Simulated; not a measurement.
## Electronic structure of SrF$_{2}$ in real space

Input

```
crystal:
  lattice:
    - [0.0, 2.8998, 2.8998]
    - [2.8998, 0.0, 2.8998]
    - [2.8998, 2.8998, 0.0]
  atoms:
    - { symbol: Sr, position: [0.0, 0.0, 0.0], spin: 0.5, spin_axis: [0.5, 0.0, 0.0] }
    - { symbol: F, position: [0.75, 0.75, 0.75] }
    - { symbol: F, position: [0.25, 0.25, 0.25] }
hamiltonian:
  xc: blyp
  pseudopotentials: { kind: nc }
  dispersion: d3bjatm
magnetization:
  noncollinear: true
  spin_orbit: false
kpoints:
  mp_grid: { grid: [8, 8, 8] }
scf:
  occupations: { method: fermi_dirac, width: 0.05 }
output:
  forces: true
  stress: true
  eigenvalues: true
  write_density: true
  write_potential: true
  elf: true
  volumetric_format: npy
```

Command:

```sh
dft run input.yaml --threads 2 --pin off --max-ram 5120MiB --backend cpu --events-out ev --progress --plain --runs-dir out
```

Below, planes, directions and counts refer to the conventional cell (a = 5.80 Å, b = 5.80 Å, c = 5.80 Å, α = 90.00°, β = 90.00°, γ = 90.00°).

Space group Fm-3m; the program warned that a starting moment wasn't kept.

Method: the program Kohn-Sham DFT of a periodic cell, BLYP with D3(BJ)-ATM, NC with PseudoDojo standard.

The density is the valence pseudo-density of a pseudopotential calculation; it isn't the true density close to the nuclei.

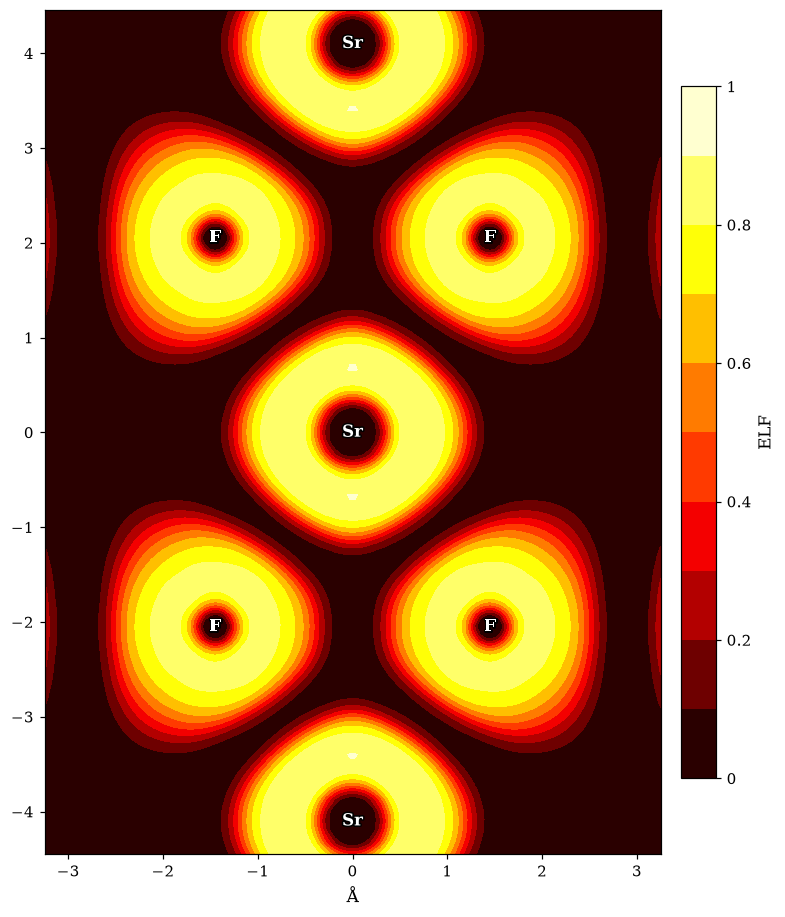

Figure 1. ELF on the (110) plane of the conventional cell.

Question: Read the bonding off the picture.

Answer:
- The section cuts through Sr and F sites.
- Sr–F (2.51 Å): the ELF is about 0.10 at the midpoint; a largely ionic contact.
- The features right at Sr lie inside the core regions, where the map follows smoothed inner orbitals and isn't to be read closely.

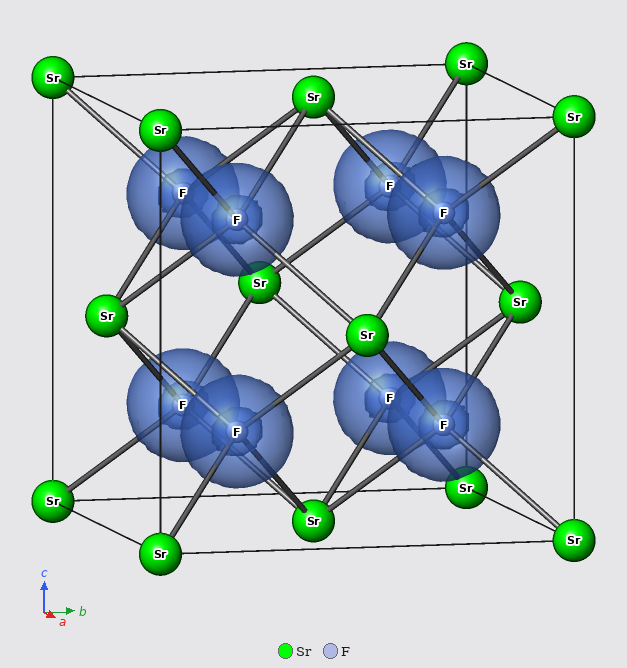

Figure 2. Isosurface of the ELF at 0.75 (blue), seen slightly off an axis. Only the valence region is drawn (cores and ρ < 0.01 e/Å³ removed). Sticks mark near contacts.

Question: What do the ELF domains correspond to?

Answer: The ELF exceeds this value in eight regions wrapped around F (the valence shell of each), counted in one cell of 12 atoms. Any copies at cell faces, edges or corners count once.

Question: Does the calculation make it a metal, or give it a gap?

Answer: It is gapped, with a Kohn–Sham gap of 7.0 eV on the k-point mesh (the band edges may lie off the mesh, which would make the gap smaller).

Cost: the run behind this (3 atoms in its input) took 39 s of wall time on 2 threads of Arm Neoverse V1, with a peak memory of 0.82 GiB. The host was shared, so the time is rough. The program was a development build.
